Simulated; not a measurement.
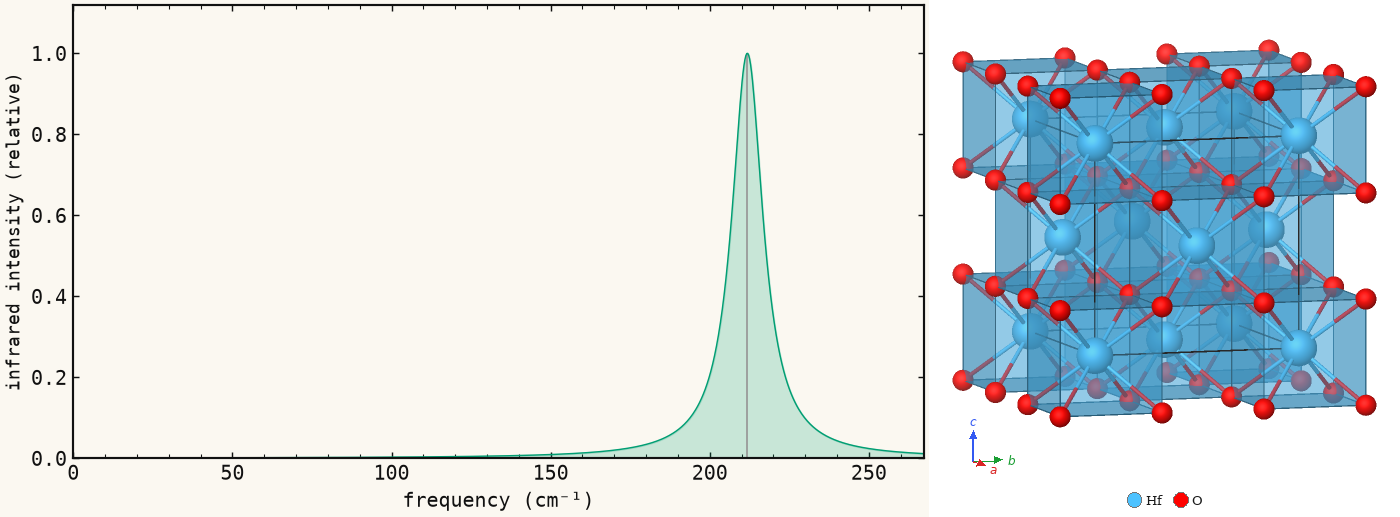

Method: infrared-active and silent optical phonons at the zone centre of an insulator with atoms at rest in the given cell, intensity summed over the level, zero macroscopic field, imaginary frequencies are negative; PAW. Level: PBE, no spin polarisation.

wave cutoff 420 eV; k mesh 8×8×8; occupations fixed; pressure −1 GPa.

Starting cell:
```yaml
crystal:
  lattice:
    - [0.00000, 2.55228, 2.55228]
    - [2.55228, 0.00000, 2.55228]
    - [2.55228, 2.55228, 0.00000]
  atoms:
    - { symbol: Hf, position: [0.00000, 0.00000, 0.00000] }
    - { symbol: O, position: [0.25000, 0.25000, 0.25000] }
    - { symbol: O, position: [0.75000, 0.75000, 0.75000] }
```

Caption: Infrared spectrum of the zone-centre phonons for HfO₂, space group Fm-3m (No. 225). Lines are broadened by Lorentzians of 12 cm⁻¹ full width; the spectrum is scaled to its strongest line. These are zero-field (TO) frequencies; inactive modes don't show. The conventional cell is drawn beside the plot.

The strongest infrared line is at 211.8 cm⁻¹, the only infrared-active level.

Time and hardware: the PBE phonon run behind this took 23 s of wall time on one thread of Intel Xeon 6975P-C (Granite Rapids), with a peak memory of 0.65 GiB. Command: `dft run input.yaml --threads 1 --pin off --max-ram 3072MiB --backend cpu --events-out ev --progress --plain --runs-dir out`. The host was shared, so the time is rough. The program was a development build.
